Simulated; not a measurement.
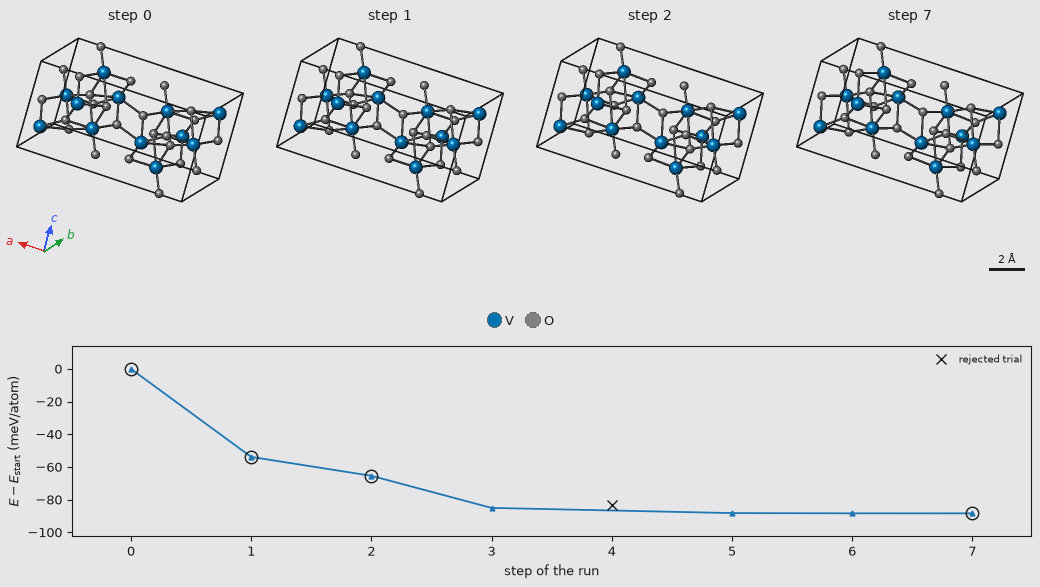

Frames of a relaxation of crystalline VO2 (set up in C2/m), marked on the history of the run. Style: ball-and-stick. Shown: the conventional cell (2 times the calculation's cell), from a free direction. Lengths and directions refer to the drawn axes.

All numbers below come from an electronic-structure code, DFT, PBE, plane-wave PAW, default files, scalar-relativistic, frozen cores. Settings: plane-wave cutoff 420 eV; k-point mesh 10 × 10 × 6; occupations fermi dirac; smearing width 0.05 eV; collinear spin; potentials kind: paw, frozen_core: stored; atoms relaxed in a fixed cell; force threshold 0.02 eV/Å; at most 60 steps.

Question: Describe the path.

Answer: The largest moves, 0.23 Å, are those of O atoms. Largest moves by element: O 0.23 Å, V 0.02 Å. The lattice vectors keep their values. Near-neighbour distances that change, for instance: O–V 1.825 → 2.067 Å, O–V 2.179 → 2.350 Å, O–V 1.955 → 1.889 Å, O–V 1.900 → 1.836 Å. Bond angles that change, for instance: V–O–V 135.9° → 149.2°, O–V–O 148.0° → 158.7°, O–V–O 138.8° → 148.6°. The space group stays C2/m (No. 12). After 6 accepted moves (7 points after the start) the energy has fallen by 88.4 meV per atom. Largest force component: 3.1 eV/Å at the start, 0.0096 eV/Å at the end. The line search rejected the trial step at point 4 of the run, counted from 0. Cost: 4.5 min on 4 threads of Intel(R) Xeon(R) 6975P-C (Granite Rapids) (shared host), peak memory 2.6 GiB. From step 0 to 1: O atoms move most (0.08 Å), energy −53.8 meV per atom. From step 1 to 2: O atoms move most (0.18 Å), energy −11.6 meV per atom. From step 2 to 7: O atoms move most (0.08 Å), energy −23.0 meV per atom.
